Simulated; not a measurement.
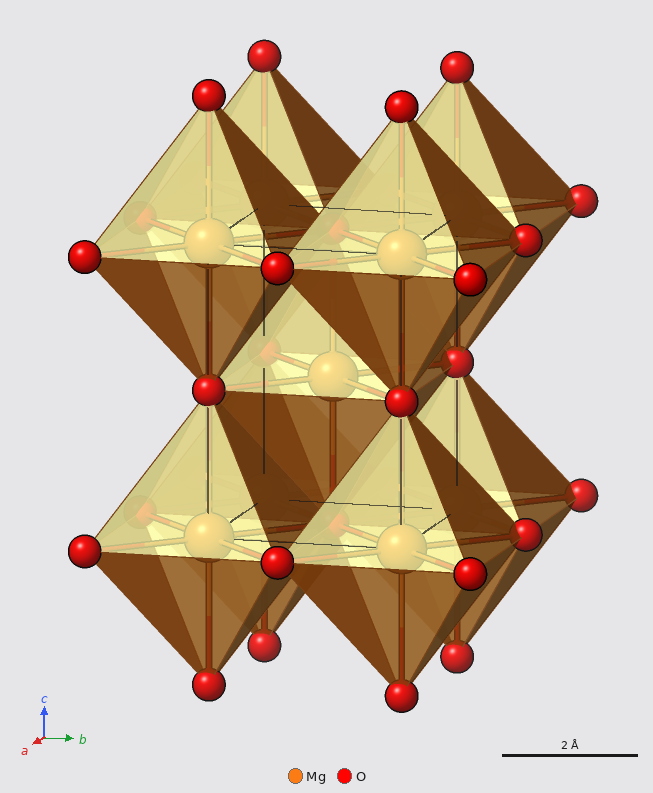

An orthographic polyhedral view of the structure, slightly off an axis. Thin lines show the conventional unit cell, with boundary atoms drawn in all their periodic places. Some atoms of the next cells are drawn as well.

MgO, space group I4/mmm (No. 139), a = 2.973 Å, b = 2.973 Å, c = 4.456 Å, α = 90.00°, β = 90.00°, γ = 90.00°. The model was built from a structure based on an entry of the Crystallography Open Database. The cell was then strained or its atoms displaced on purpose. It was run through an electronic-structure code as a DFT input.

This one geometry was computed with an electronic-structure code (DFT, plane waves, PAW) at three levels of theory: r2SCAN, HSE06 and PBE. It was relaxed with r2SCAN and then strained.

Which level gives the highest pressure at this volume, and what does that say about its equilibrium volume?

Highest: PBE (-2.4 GPa), which points to the largest equilibrium volume. Lowest, with the smallest volume: r2SCAN (-7.7 GPa) and HSE06 (-8.0 GPa). Levels within 0.5 GPa of each other can't be told apart.

How does the band gap change with the level of theory?

PBE: a gap of 4.16 eV, direct; r2SCAN: a gap of 5.02 eV, direct; HSE06: a gap of 5.82 eV, direct.

Collect the results in a table.

| level | cutoff (eV) | k-mesh of the run's cell | gap (eV) | pressure (GPa) |
| --- | --- | --- | --- | --- |
| r2SCAN | 500 | 10×10×10 | 5.02 | -7.7 |
| HSE06 | 420 | 8×8×8 | 5.82 | -8.0 |
| PBE | 420 | 10×10×10 | 4.16 | -2.4 |

Gaps are taken on the k-mesh, the band path or extra points of each run.

Wall times with 2 atoms in the input: PBE single point, 0.49 s; r2SCAN single point, 0.79 s; HSE06 single point, 10 s. They ran on 4 threads of Intel Xeon 6975P-C (Granite Rapids). Launch command: `dft run input.yaml --threads 4 --pin off --max-ram 5529MiB --backend cpu --events-out ev --progress --plain --runs-dir out`. This isn't a like-for-like benchmark. The hosts were shared, and the program was a development build.
